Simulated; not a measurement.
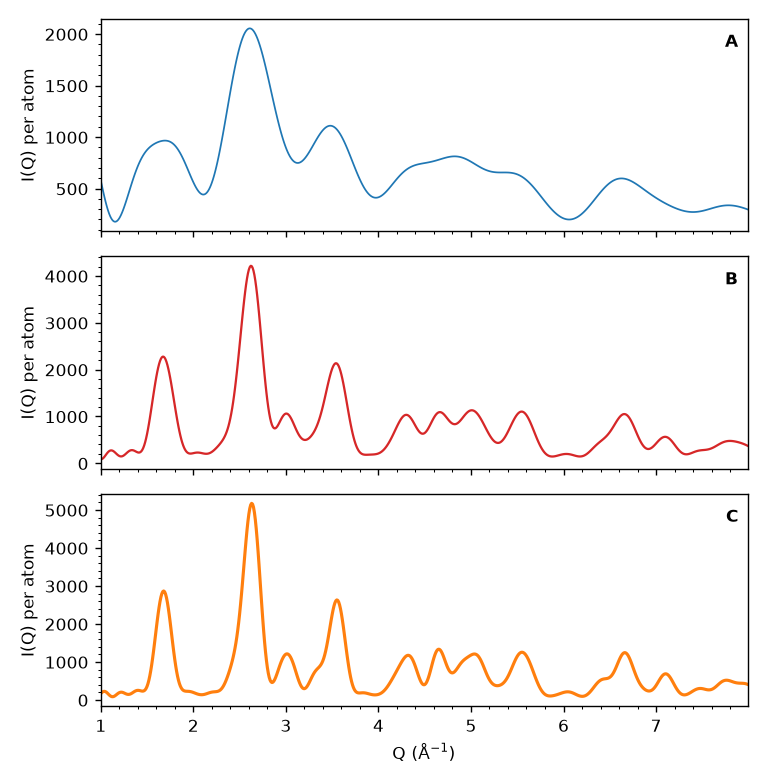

X-ray scattering of spheres cut from the crystal structure of ReB₂ (P6_3/mmc, a = 2.894 Å, b = 2.894 Å, c = 7.462 Å, α = 90.00°, β = 90.00°, γ = 120.00°), calculated atom by atom with the Debye equation (B = 0.5 Å², no relaxation of the surface). It is based on the end point of a relaxation (final pressure about -7.1 GPa) with the program, DFT, PAW plane waves, lda, spin-orbit.

The spheres are 14, 28 and 36 Å across. Which curve is which?

curve A: 14 Å (149 atoms); curve B: 28 Å (1277 atoms); curve C: 36 Å (2715 atoms). Peak widths go roughly as 2π/D, so the largest sphere has the sharpest peaks.

Index the main peaks of the largest sphere.

Q ≈ 1.68 Å⁻¹: 002; Q ≈ 2.63 Å⁻¹: 101; Q ≈ 3.01 Å⁻¹: 102; Q ≈ 3.55 Å⁻¹: 103; Q ≈ 4.32 Å⁻¹: 110; Q ≈ 4.65 Å⁻¹: 112.

The run behind this (6 atoms in its input) needed 37 s on 2 threads of Arm Neoverse V2. The host was shared with other jobs. The program was a development build.
